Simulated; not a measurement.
# Band-structure calculation of Hf3N4 (part 1 of 2)

Hf3N4 (I-43d, 14 atoms in the cell), computed with DFT r2SCAN, scalar-relativistic, plane waves, PAW, no spin polarisation.

The structure derives from an entry of the Crystallography Open Database. Figures and captions count atoms from 1; the log counts them from 0 in places.

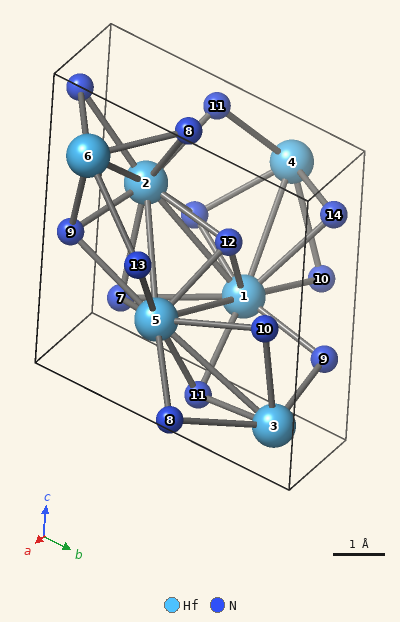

*The structure as given in the input (ball-and-stick view of the cell of the calculation, seen slightly off an axis; atoms are numbered from 1 in the order of the input). An atom can appear more than once, as a periodic image.*

Results in brief

```json
{"quantity": "outcome", "value": "converged"}
{"quantity": "space group (tolerance 0.01 Å)", "value": "I-43d (220)"}
{"quantity": "electrons treated", "value": "196"}
{"quantity": "free energy", "value": "−97501.8603 eV"}
{"quantity": "Fermi energy", "value": "21.442 eV"}
{"quantity": "gap on the k-point mesh", "value": "1.38 eV"}
{"quantity": "gap on the band path", "value": "1.38 eV"}
{"quantity": "pressure", "value": "−4.40 GPa"}
{"quantity": "largest force (length of the vector)", "value": "0.180 eV/Å"}
{"quantity": "hardware", "value": "4 threads of Intel Xeon @ 2.50GHz (Skylake/Cascade Lake), 189 GiB of memory available, shared host"}
{"quantity": "wall time", "value": "2.5 min (CPU time 9.2 min)"}
{"quantity": "peak memory", "value": "1.8 GiB"}
```

Remarks

Spin–orbit coupling is left out, which matters for Hf.

Input
```yaml
crystal:
  lattice:
    - [-3.3671426616, 3.3671426616, 3.3671426616]
    - [3.3671426616, -3.3671426616, 3.3671426616]
    - [3.3671426616, 3.3671426616, -3.3671426616]
  atoms:
    - { symbol: Hf, position: [0.25, 0.625, 0.375] }
    - { symbol: Hf, position: [0.375, 0.25, 0.625] }
    - { symbol: Hf, position: [0.75, 0.875, 0.125] }
    - { symbol: Hf, position: [0.125, 0.75, 0.875] }
    - { symbol: Hf, position: [0.625, 0.375, 0.25] }
    - { symbol: Hf, position: [0.875, 0.125, 0.75] }
    - { symbol: "N", position: [0.133009277, 0.133009277, 0.133009277] }
    - { symbol: "N", position: [0.866990723, 0.5, 0.0] }
    - { symbol: "N", position: [0.5, 0.0, 0.366990723] }
    - { symbol: "N", position: [0.0, 0.866990723, 0.5] }
    - { symbol: "N", position: [0.366990723, 0.5, 0.0] }
    - { symbol: "N", position: [0.633009277, 0.633009277, 0.633009277] }
    - { symbol: "N", position: [0.0, 0.366990723, 0.5] }
    - { symbol: "N", position: [0.5, 0.0, 0.866990723] }
basis:
  ecutwfc: 500
kpoints:
  mp_grid: { grid: [6, 6, 6] }
  band_path:
    path:
      - [[0.0, 0.0, 0.0], [0.5, -0.5, 0.5], [0.0, 0.0, 0.5], [0.0, 0.0, 0.0], [0.25, 0.25, 0.25], [0.5, -0.5, 0.5]]
      - [[0.25, 0.25, 0.25], [0.0, 0.0, 0.5]]
    npoints: 10
hamiltonian:
  xc: r2scan
scf:
  occupations: { method: gaussian, width: 0.02 }
  n_extra_bands: 35
output:
  forces: true
  stress: true
  eigenvalues: true
  populations: true
  dos: { projected: true, de: 0.02, nscf_kmesh: { grid: [9, 9, 9] } }
  bader: false
  write_density: true
  write_potential: true
  elf: true
  volumetric_format: npy
```

Launched with:
```bash
dft run input.yaml --threads 4 --pin off --max-ram 10240MiB --backend cpu --events-out ev --progress --plain --runs-dir out
```

The program's output
```
scf.n_extra_bands = 35 over 98 filled bands (N_el = 196.0): the run solves 133 bands
Engine: dft, x86_64-unknown-linux-gnu
Pseudopotentials: kind: paw
Pseudopotential: Hf, paw, valence charge 26, recommended cutoff 500 eV (meta_gga), Hf.paw
Pseudopotential: N, paw, valence charge 5, recommended cutoff 500 eV (meta_gga), N.paw
Functional definition: r2SCAN
  parameter k0 = 0.174
  parameter k1 = 0.065
  parameter a1 = 4.9479
  exchange = r2scan_x(k0 = k0, k1 = k1, a1 = a1)
  correlation = r2scan_c
Crystal: 14 atoms, lattice volume = 152.702 Å³
Basis set: ecut = 500 eV, 3925 PW (Γ), exchange–correlation on 180×180×180 points (64 copies of the dense FFT grid, shifted against one another)
Bands: 133, of which v1, the nominal top of the filled ones, is band 98 counted from 1 (97 counted from 0)
Symmetry: 24 space group operations
Space group: I-43d (ITA 220), of the structure as read, at distance tolerance 5.3e-5 Å
k-points: 16 of 216 (time reversal used)
Non-local potential: Hf, projectors of the file, l = 0: 3, l = 1: 2, l = 2: 2, l = 3: 3
Non-local potential: N, projectors of the file, l = 0: 2, l = 1: 2, l = 2: 1
PAW form: soft (Blöchl's): semilocal exchange-correlation on the pseudo side does not see the compensation charge
PAW frozen core: Hf, regenerated for the run's functional (the file was generated under x = pbe(κ = 0.804, μ = 0.2195149727645171), c = pbe(β = 0.06672455060314922))
PAW frozen core: N, regenerated for the run's functional (the file was generated under x = pbe(κ = 0.804, μ = 0.2195149727645171), c = pbe(β = 0.06672455060314922))
PAW one-centre angular grid: Hf, 974 points (default); XC on 160 Gauss nodes
PAW one-centre angular grid: N, 302 points (default); XC on 160 Gauss nodes
Initial density: superposition of atomic densities (neutral atoms: chi_scale 0, normalization atom), corrected by the library's trained network
Initial wavefunctions: pseudopotential atomic-orbital guess
Functional: x = r2scan, c = r2scan; τ floored in thin density (d = 2e-4 eV/Å³)
SCF iter   1: F=—  HF=-97501.486789 eV  |F-HF|=—  |Δ(HF+E_count)|=         —  Δρ=1.17e-2  dr2=1.69e-1  dr2_τ=1.06e0  ethr=1.77e-3  ⟨swp⟩=5.9  Hψ=6383  notcnv=0  defer=226
preconditioner: auto → Resta (q_TF=auto, 2.844 Å⁻¹)  ε∞=4.9  [insulator: Δε(μ)=1.412 eV  Ē_g=20.637 eV  σ=0.020 eV  W_gap=1.00  n_scr=54 (ndim 8)  ℏωp=40.8 eV  f_vac=0.000  D(μ)=0.00/eV (n_scr^D=0)  ε∞_Penn≈4.9]
SCF iter   2: F=—  HF=-97501.862390 eV  |F-HF|=—  |Δ(HF+E_count)|=   3.76e-1  Δρ=7.03e-3  dr2=6.89e-2  dr2_τ=5.34e-3  ethr=8.61e-5  ⟨swp⟩=2.0  Hψ=4102  notcnv=0  defer=474
SCF iter   3: F=—  HF=-97501.857582 eV  |F-HF|=—  |Δ(HF+E_count)|=   4.81e-3  Δρ=4.24e-3  dr2=1.24e-2  dr2_τ=2.67e-3  ethr=3.51e-5  ⟨swp⟩=2.0  Hψ=2913  notcnv=0  defer=474
SCF iter   4: F=—  HF=-97501.859566 eV  |F-HF|=—  |Δ(HF+E_count)|=   1.98e-3  Δρ=1.40e-3  dr2=1.50e-3  dr2_τ=2.37e-4  ethr=6.32e-6  ⟨swp⟩=2.0  Hψ=2761  notcnv=0  defer=474
SCF iter   5: F=—  HF=-97501.860122 eV  |F-HF|=—  |Δ(HF+E_count)|=   5.57e-4  Δρ=1.98e-4  dr2=3.71e-5  dr2_τ=6.18e-6  ethr=7.66e-7  ⟨swp⟩=2.1  Hψ=2827  notcnv=0  defer=474
SCF iter   6: F=—  HF=-97501.860332 eV  |F-HF|=—  |Δ(HF+E_count)|=   2.10e-4  Δρ=5.10e-5  dr2=3.30e-6  dr2_τ=4.51e-7  ethr=1.89e-8  ⟨swp⟩=2.0  Hψ=3174  notcnv=0  defer=474
SCF iter   7: F=-97501.860333 eV  HF=-97501.860333 eV  |F-HF|=7.96e-8  |Δ(HF+E_count)|=   4.73e-7  Δρ=8.69e-6  dr2=8.70e-8  dr2_τ=5.86e-9  ethr=5.10e-11  ⟨swp⟩=12.7  Hψ=16684  notcnv=0
SCF 1 converged in 7 iterations: F = -97501.860333 eV  dr2 = 8.70e-8
  greatest PAW one-centre occupation: 0.998 electrons in one spin orbital (limit 2), on the Hf atom at site 3 (counted from 0), in its partial waves of l = 3
```

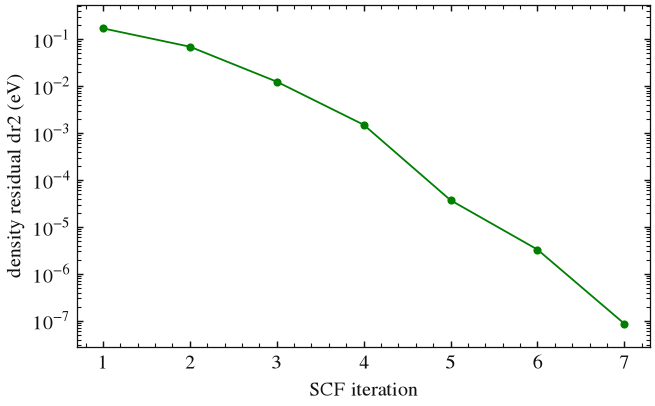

*Convergence of the self-consistent field: density residual dr2 against the SCF iteration.*

The residual falls at every step.

```
NSCF: frozen V_eff on 62 k-points
NSCF: frozen V_eff on 35 k-points
SCF converged after 7 iterations
Free energy (F): -97501.860333 eV
Harris-Foulkes:  -97501.860333 eV  (|F-HF|=7.96e-8)
Internal energy: -97501.860333 eV  (E = F + TS)
E sigma→0 (E₀):  -97501.860333 eV
Fermi energy:    21.442373 eV
--- Per-component energies (eV) ---
  E_band       = 797.695261
  E_kinetic    = 3586.613026
  E_local      = -29372.082632  (includes V_loc(G=0)·N_el)
  E_nonlocal   = -7127.543917
  E_hartree    = 13824.753491
  E_xc         = -2185.353028
  E_vxc        = -2444.211059  (∫ρ·V_xc dr)
  E_paw        = -42738.849280  (= ΣΔE_a)
  E_vpaw       = 8381.757086  (= ΣTr[D̂ρ^β])
  E_aug_tail   = 0.000121  (compensation charges beyond the density's cutoff)
  E_vtau       = 123.649542  (kinetic-family band-sum trace: ∫τ·v_τ [+ j·A + Jᵃ·Aᵃ] dr)
  E_ewald      = -33491.090727
  E_core_change = 1.692614  (= ΣΔE_core)
  E_smearing   = -0.000000  (= −TS)
  E_closure    = -0.000000  (closes the sum)
  Σ components = -97501.860333   (vs F -97501.860333, Δ=0.00e0)
--- Forces (eV/Å), atoms counted from 1 ---
  atom   1  Hf    -0.00000000    -0.00000000     0.00000000
  atom   2  Hf    -0.00000000     0.00000000    -0.00000000
  atom   3  Hf    -0.00000000    -0.00000000     0.00000000
  atom   4  Hf    -0.00000000    -0.00000000    -0.00000000
  atom   5  Hf    -0.00000000    -0.00000000     0.00000000
  atom   6  Hf    -0.00000000     0.00000000     0.00000000
  atom   7  N     -0.10403184    -0.10403184    -0.10403184
  atom   8  N     -0.10403184     0.10403184     0.10403184
  atom   9  N      0.10403184     0.10403184    -0.10403184
  atom  10  N      0.10403184    -0.10403184     0.10403184
  atom  11  N     -0.10403184     0.10403184     0.10403184
  atom  12  N     -0.10403184    -0.10403184    -0.10403184
  atom  13  N      0.10403184    -0.10403184     0.10403184
  atom  14  N      0.10403184     0.10403184    -0.10403184
  max |Σ_I F_I| component: 1.11e-16 eV/Å
--- Stress (GPa, compression-positive) ---
       -4.397725       0.000000       0.000000
       -0.000000      -4.397725       0.000000
        0.000000       0.000000      -4.397725
  P = ⅓ Tr σ = -4.3977 GPa (-43.977 kbar)
--- Band table (eV; the first three rows and the last of 16) ---
  k-point 0: bands = ["-42.6401", "-42.5875", "-42.5875", "-42.5875", "-42.5679", "-42.5679", "-11.0470", "-11.0470", "-11.0470", "-10.9542", "-10.9542", "-10.9542", "-10.9484", "-10.5960", "-10.5960", "-10.5828", "-10.5828", "-10.5828", "-10.3995", "-10.3995", "-10.3995", "-10.3621", "-10.3621", "-10.3621", "3.9717", "5.4727", "6.7437", "6.7437", "6.7437", "6.7989", "6.7989", "6.7989", "8.9873", "8.9938", "8.9938", "8.9938", "9.0008", "9.0008", "9.0008", "9.0015", "9.0015", "9.0015", "9.0019", "9.0019", "9.0128", "9.0162", "9.0162", "9.0162", "9.0180", "9.0180", "9.0180", "9.0265", "9.0265", "9.0407", "9.0407", "9.0410", "9.0410", "9.0410", "9.0580", "9.0580", "9.0580", "9.0584", "9.0600", "9.0600", "9.0600", "9.0720", "9.0720", "9.0720", "9.1256", "9.1256", "9.1256", "9.1849", "9.1849", "9.1849", "14.4005", "14.4005", "14.4005", "14.4445", "14.4445", "15.7659", "15.7659", "15.8938", "17.2793", "17.2793", "17.2793", "17.9233", "17.9233", "17.9233", "18.1042", "19.0682", "19.0682", "19.0682", "19.3665", "19.3665", "19.3665", "20.7512", "20.7512", "20.7512", "22.1334", "22.1334", "22.8337", "22.8337", "22.8337", "24.9112", "24.9112", "24.9112", "26.1949", "26.1949", "26.1949", "26.6382", "26.6382", "26.6382", "26.7692", "26.7692", "26.7692", "27.0140", "27.1211", "27.1211", "27.4633", "28.2995", "28.2995", "28.2995", "28.5992", "29.9588", "30.5375", "30.5375", "30.5375", "30.6383", "30.6383", "32.1395", "32.1395", "32.1395", "33.2815"]
  k-point 1: bands = ["-42.6361", "-42.5897", "-42.5879", "-42.5878", "-42.5690", "-42.5680", "-11.0674", "-11.0593", "-11.0251", "-11.0016", "-10.9061", "-10.9006", "-10.8720", "-10.6904", "-10.6446", "-10.5814", "-10.5294", "-10.4985", "-10.4567", "-10.4230", "-10.4197", "-10.3796", "-10.3677", "-10.3625", "4.1626", "5.5416", "6.5995", "6.6645", "6.6978", "6.7279", "6.7605", "6.7639", "8.9879", "8.9908", "8.9917", "8.9925", "8.9950", "8.9978", "9.0000", "9.0005", "9.0011", "9.0044", "9.0066", "9.0066", "9.0099", "9.0111", "9.0140", "9.0169", "9.0209", "9.0223", "9.0264", "9.0302", "9.0304", "9.0368", "9.0375", "9.0404", "9.0426", "9.0442", "9.0561", "9.0563", "9.0571", "9.0575", "9.0606", "9.0613", "9.0615", "9.0689", "9.0706", "9.0724", "9.1104", "9.1208", "9.1274", "9.1661", "9.1740", "9.1746", "14.0945", "14.3356", "14.6813", "14.8933", "15.0441", "15.8337", "15.8906", "15.9543", "17.1441", "17.1724", "17.3160", "17.8877", "17.8976", "17.9309", "17.9569", "18.8826", "18.8885", "18.9585", "19.0413", "19.0848", "19.3566", "20.1791", "20.4686", "20.6411", "22.4877", "22.5655", "23.1247", "23.1500", "23.2622", "24.5938", "24.7426", "24.7993", "26.0224", "26.0689", "26.1407", "26.5266", "26.6283", "26.9031", "26.9633", "27.0861", "27.0995", "27.2101", "27.2448", "27.5070", "27.5514", "28.0095", "28.1974", "28.1985", "28.8940", "29.9245", "29.9867", "30.0361", "30.3047", "30.4283", "30.5250", "32.0811", "32.1496", "32.4910", "33.2370"]
```
